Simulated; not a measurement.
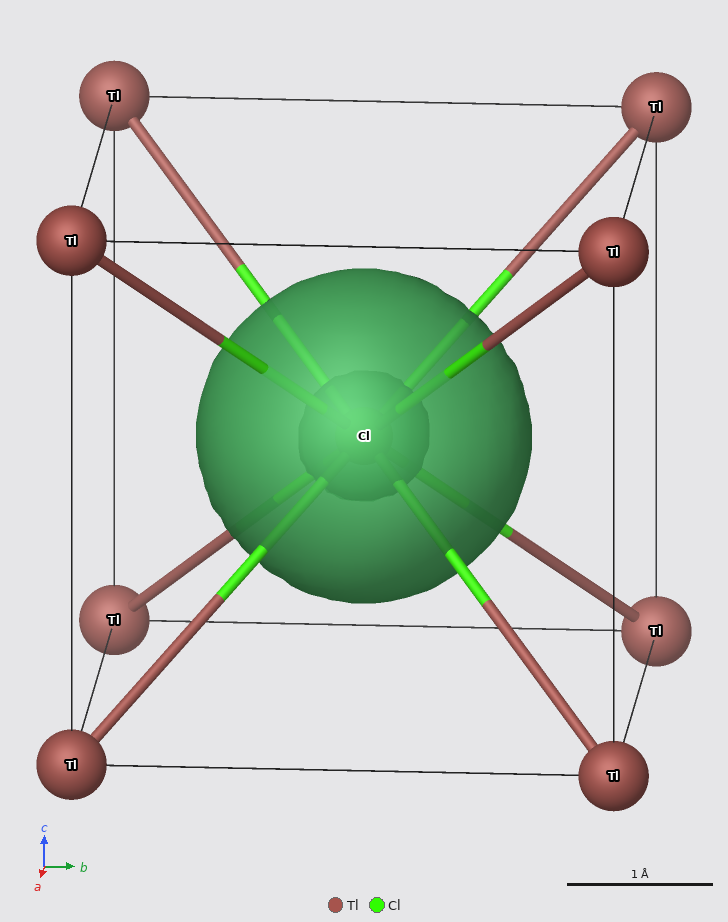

*TlCl. Isosurface of the electron localisation function at 0.75 (green), seen at an oblique angle. Core shells and regions of very low density are left out. Sticks mark near contacts.*

Space group Pm-3m; computed pressure about 3 GPa in this cell.

These are results of Kohn-Sham DFT of a periodic cell, PBE0, built-in PAW, not measurements.

Input file:

```
crystal:
  lattice:
    - [3.7557331408, 0.0, 0.0]
    - [0.0, 3.7557331408, 0.0]
    - [0.0, 0.0, 3.7557331408]
  atoms:
    - { symbol: Tl, position: [0.0, 0.0, 0.0] }
    - { symbol: Cl, position: [0.5, 0.5, 0.5] }
hamiltonian:
  xc: pbe0
  pseudopotentials: { kind: paw }
kpoints:
  mp_grid: { grid: [4, 4, 4] }
scf:
  occupations: { method: fermi_dirac, width: 0.05 }
output:
  forces: true
  stress: true
  eigenvalues: true
  write_density: true
  write_potential: true
  elf: true
  volumetric_format: npy
```

Below, planes, directions and counts refer to the conventional cell (a = 3.76 Å, b = 3.76 Å, c = 3.76 Å, α = 90.00°, β = 90.00°, γ = 90.00°).

> Where are the electrons localised?

The surface consists of one region wrapped around Cl (its valence shell), counted in one cell of 2 atoms. Regions shared between cells count once. Along the contacts the grid gives the following. Tl–Cl (3.25 Å): the ELF is about 0.10 at the midpoint; no localised pair shows between them.

Run time: the PBE0 single point behind this (2 atoms in its input) took 5.2 s (wall time) on one NVIDIA H100 GPU, with 2 threads of AMD EPYC 7R13 (Zen 3). The host was shared with other jobs. The program was a development build.
